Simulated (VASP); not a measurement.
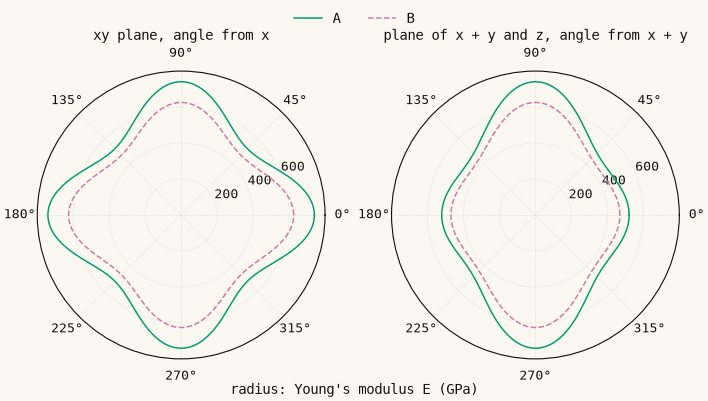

The figure compares two calculations of the directional Young's modulus. The first is for TaC, space group Fm-3m (No. 225).

Structure:
```
CELL_PARAMETERS angstrom
0.00000 2.23952 2.23952
2.23952 0.00000 2.23952
2.23952 2.23952 0.00000
ATOMIC_POSITIONS crystal
Ta 0.00000 0.00000 0.00000
C 0.50000 0.50000 0.50000
```

Calculation (VASP 6.6.1): plane-wave DFT, no spin polarisation; elastic constants in Voigt order on the axes of the given cell. Level: PBE.

- k mesh: 16×16×16
- occupations: Gaussian
- smearing width: 0.1 eV
- potentials: VASP PAW PBE potentials, recommended
- wave cutoff: 520 eV

In the second, Ta is replaced by Nb on all its sites, which gives NbC in the same structure (cell of 11.26 Å³/atom against 11.23). The second calculation uses smearing width 0.3 eV.

> Which of A and B is the second calculation, and what did the change do?

B. The bulk modulus falls from 324.7 to 300.3 GPa (−7.5 %), the shear modulus falls from 236.4 to 206.7 GPa (−13 %), the least Young's modulus over all directions falls from 473.8 to 433.5 GPa (−8.5 %) and the largest falls from 740.2 to 625.2 GPa (−16 %).

Time and hardware: of two timed runs behind this (PBE single point; inputs of 2 atoms), the shorter took 17 min of wall time and the longer 37 min, on one MPI rank of Intel Xeon 6975P-C (Granite Rapids) or Intel Xeon Platinum 8488C (Sapphire Rapids). Launch command: `mpirun -np 1 vasp_std > vasp.out`. The hosts were shared with other jobs.
